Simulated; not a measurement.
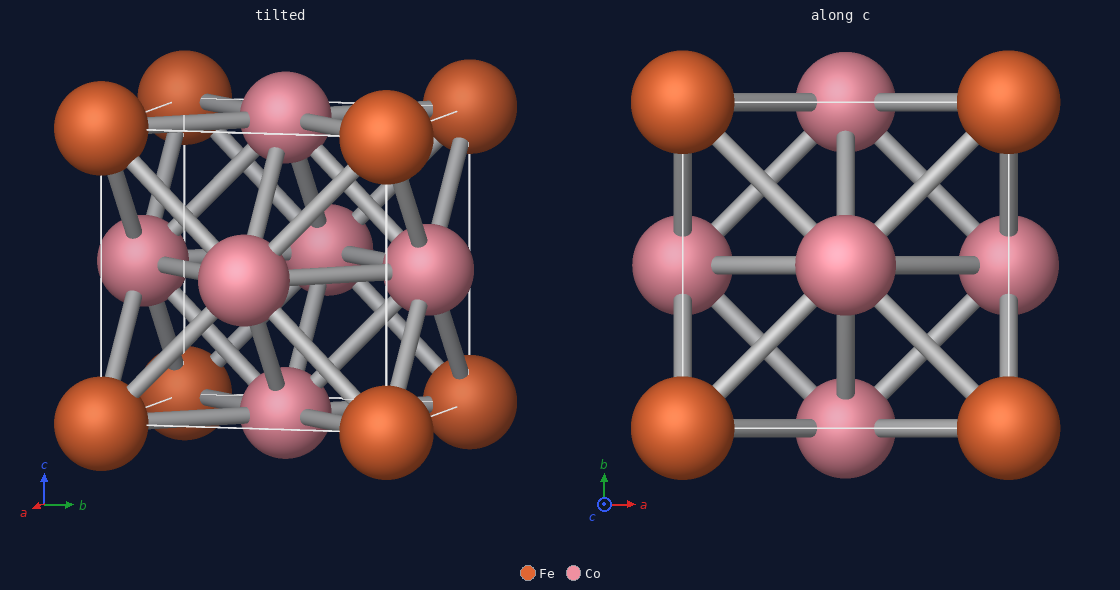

A ball-and-stick picture of a crystal structure, seen slightly off an axis and along the c axis. The wireframe shows the conventional unit cell. Cell: a = 3.54 Å, b = 3.54 Å, c = 3.54 Å, α = 90.00°, β = 90.00°, γ = 90.00°.

Origin of the cell: a structure listed in the Materials Project. Earlier steps of the study may have refined or changed the cell and positions. A calculation with the program used it as input.

### Describe the arrangement of the atoms.

The stoichiometry is FeCo₃. The lattice is primitive cubic and the space group Pm-3m (No. 221). This arrangement goes by the name Cu₃Au (L1₂) type. Content of the cell: 1 Fe, 3 Co (Z = 1). The Fe atoms are each bonded to twelve Co in a cuboctahedral arrangement at about 2.5 Å. The Co atoms are each bonded to eight Co and four Fe in a cuboctahedral arrangement (about 2.5 Å to Co, 2.5 Å to Fe). The bonds build a three-dimensional framework.

Calculation details: DFT PBE, scalar-relativistic, plane waves, PAW; plane-wave cutoff 420 eV, a 14×14×14 sampling of the Brillouin zone, Gaussian smearing of 0.1 eV, collinear spins.

### Which atoms carry magnetic moments in this run, and how do they order?

The state reached is ferromagnetic. Sizes: Fe 2.6 μB and Co 1.7 μB; net moment 7.4 μB in the run's cell of 4 atoms.

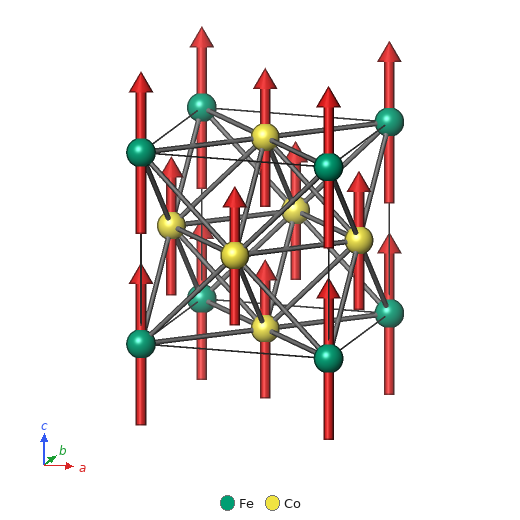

Site moments above 0.25 μB as arrows, small induced ones on non-metal atoms left out (red along the largest or up, blue against, purple across). The run's cell of 4 atoms is drawn.

### Is it conducting or gapped at this level?

No gap: in this calculation bands cross the Fermi level.

### What net charge does each kind of atom have (Bader)?

Fe +0.23 e; Co -0.08 e.

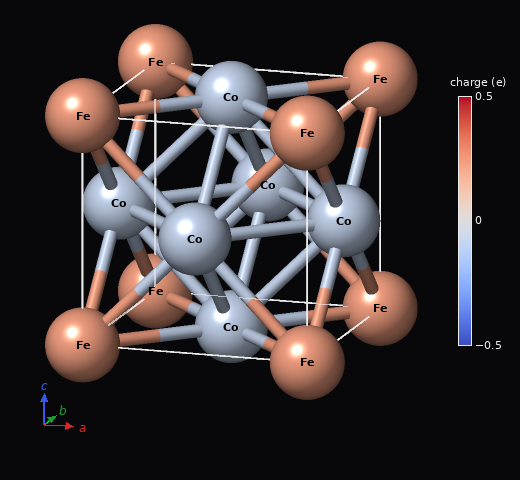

The atoms coloured by those charges. The run's cell of 4 atoms is drawn.

### Is the structure relaxed at this level of theory?

Yes. All forces vanish to within 0.01 eV/Å. The pressure is 0.0 GPa, close to zero.

Timing: the run behind this (4 atoms in its input, 2 SCF iterations) took 77 s (wall time) on one thread of Arm Neoverse V2, with a peak memory of 0.62 GiB. The command was `dft run input.yaml --threads 1 --pin off --max-ram 2560MiB --backend cpu --events-out ev --progress --plain --runs-dir out`. The host was shared, so the time is rough. The program was a development build.
